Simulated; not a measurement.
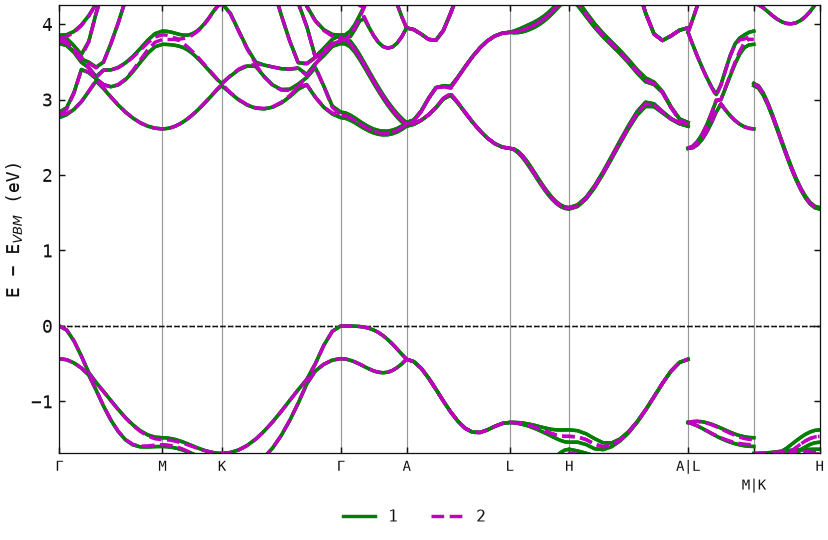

Band structures of BaH₂, space group P6_3/mmc (No. 194), 6 atoms in the cell (a = 4.462 Å, c = 6.055 Å (hexagonal axes)), by two methods on the same cell. Each is counted from its own valence-band top.

Which curve is which? The methods: PBEsol+SOC, PBEsol.

Answer. 1 is PBEsol+SOC; 2 is PBEsol. PBEsol+SOC gives a gap of 1.55 eV along the path and PBEsol gives a gap of 1.56 eV along the path. Spin-orbit coupling splits levels that are degenerate without it.

Settings. PBEsol+SOC: built-in PAW, spin-orbit coupling, no magnetisation, 5×5×4 k mesh, 420 eV cutoff, Fermi-Dirac smearing of 0.05 eV. PBEsol: built-in PAW, no spin polarisation, no spin-orbit coupling, 7×7×5 k mesh, 420 eV cutoff, Fermi-Dirac smearing of 0.05 eV.

Bands are joined in order of energy. The PAW data sets were made with another functional. LDA, GGA and most meta-GGA functionals understate gaps. The usual form of BaH2 is orthorhombic (cotunnite).

Wall times with 6 atoms in the input: PBEsol band structure, 1.8 s; PBEsol band structure with spin-orbit coupling, 21 s. They ran on 2 threads of AMD EPYC 9R45 (Zen 5). Each time covers all that its run computed. The hosts were shared with other jobs. The program was a development build.
